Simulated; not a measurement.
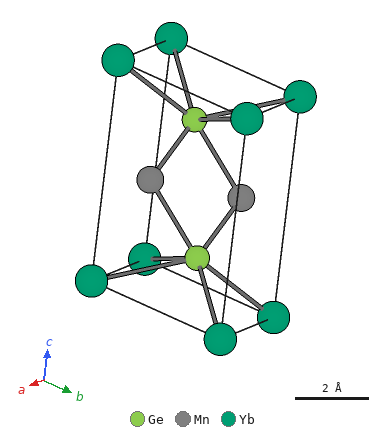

This ball-and-stick model is shown slightly off an axis. The outline marks the cell (the run's own, in a reduced setting).

```
CELL_PARAMETERS angstrom
0.00000 -4.04794 0.00000
4.04794 0.00000 0.00000
-2.02397 2.02397 5.47681
ATOMIC_POSITIONS crystal
Ge 0.38630 0.38630 0.77260
Ge 0.61370 0.61370 0.22740
Mn 0.75000 0.25000 0.50000
Mn 0.25000 0.75000 0.50000
Yb 0.00000 0.00000 0.00000
```

The calculation used DFT, PAW plane waves, PBE, with an energy cutoff of 420 eV, k-points about 0.37 Å⁻¹ apart, tetrahedron occupations, collinear spins.

Q: Describe the magnetic solution.

A: In the lowest state found: antiferromagnetic (within this cell). Site moments: 1 Mn +3.0 μB and 1 Mn −3.0 μB. The net spin moment of the whole cell is 0.0 μB.

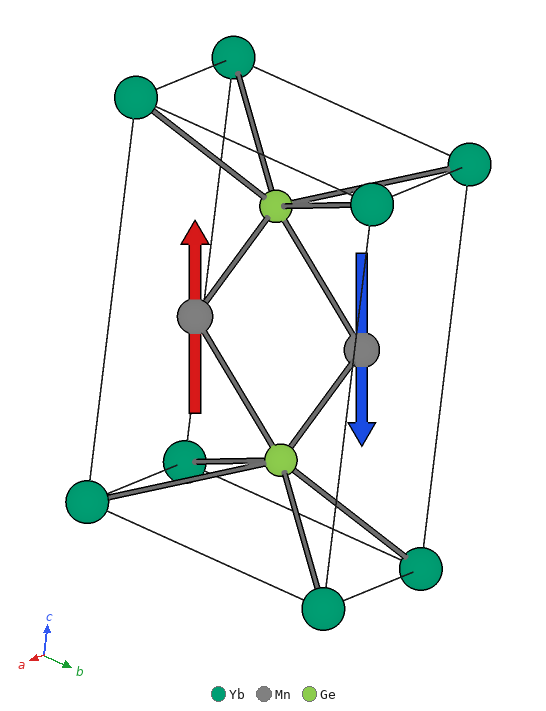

Arrows are the site magnetic moments above 0.25 μB; longer means larger, and red and blue are up and down (without spin-orbit coupling the axis itself is arbitrary).

This is a structure as deposited in the Crystallography Open Database, scaled to 100.4 % of the listed volume, not relaxed. An electronic-structure calculation with the program was run on it.

Run time: the run behind this (5 atoms in its input) needed 2.9 min of wall time on one thread (processor not recorded). The program was a development build.
